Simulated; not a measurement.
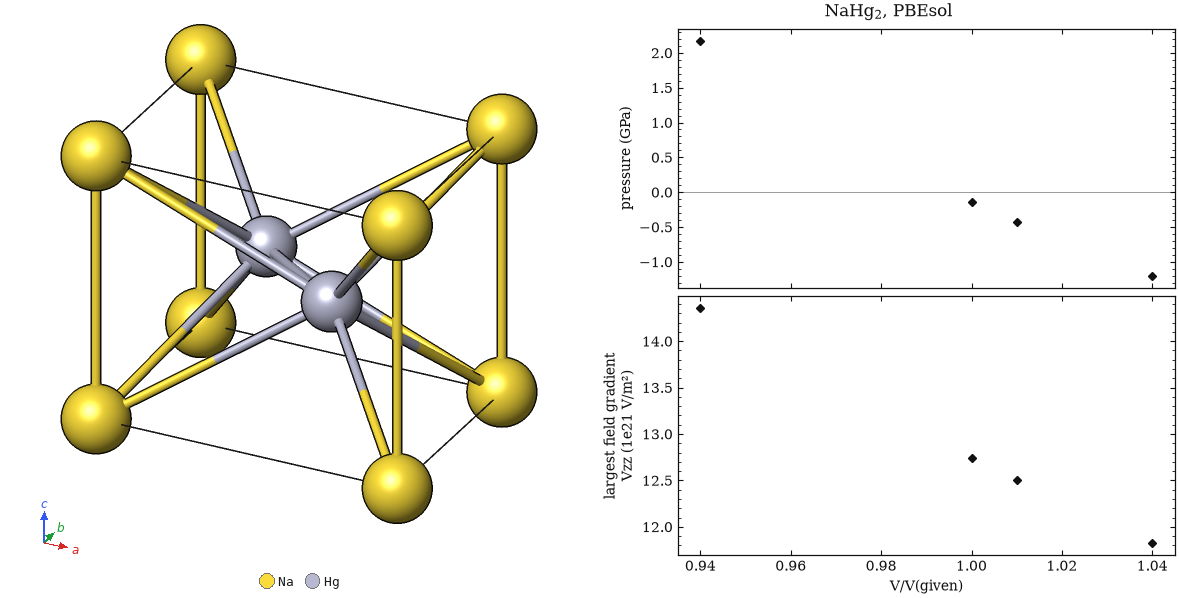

Plotted: pressure and largest field gradient Vzz against V/V(given) for NaHg₂, space group P6/mmm (No. 191). The conventional cell is drawn beside the plot.

Starting cell:
```yaml
crystal:
  lattice:
    - [5.02900, 0.00000, 0.00000]
    - [-2.51450, 4.35524, 0.00000]
    - [0.00000, 0.00000, 3.23040]
  atoms:
    - { symbol: Na, position: [0.00000, 0.00000, 0.00000] }
    - { symbol: Hg, position: [0.33333, 0.66667, 0.50000] }
    - { symbol: Hg, position: [0.66667, 0.33333, 0.50000] }
```

Calculation: periodic Kohn-Sham DFT of a crystal at fixed atoms, scaled to the stated factor times the given cell; pressure positive in compression. Level: PBEsol, no spin-orbit coupling.

```csv
setting,value
method,all-electron PAW
relativity,scalar
k mesh,8×8×10
occupations,Fermi–Dirac
smearing width,0.05 eV
nucleus,Gaussian
```

V(given) is 23.58 Å³/atom.

The point at V/V(given) 0.98 is left out of the plot. What does the calculation give there?

```csv
V/V(given),pressure (GPa),largest field gradient Vzz (1e21 V/m²)
0.98,0.497,13.225
```

Caveats: field gradient without spin-orbit coupling on heavy atoms; no gap: field gradients move with the k mesh; no spin-orbit coupling on heavy atoms; the atomic fractions, and in a volume scan the shape, are frozen while scaling, which makes layered, chain and framework solids too stiff.

Run times: 5 timed runs behind this (inputs of 3 atoms) needed 12 to 24 s of wall time each (median 12 s), on one thread of Arm Neoverse V1. Launch command: `dft run input.yaml --threads 1 --pin off --max-ram 4096MiB --backend cpu --events-out ev --progress --plain --runs-dir out`. The hosts were shared, so the times are rough. The program was a development build.
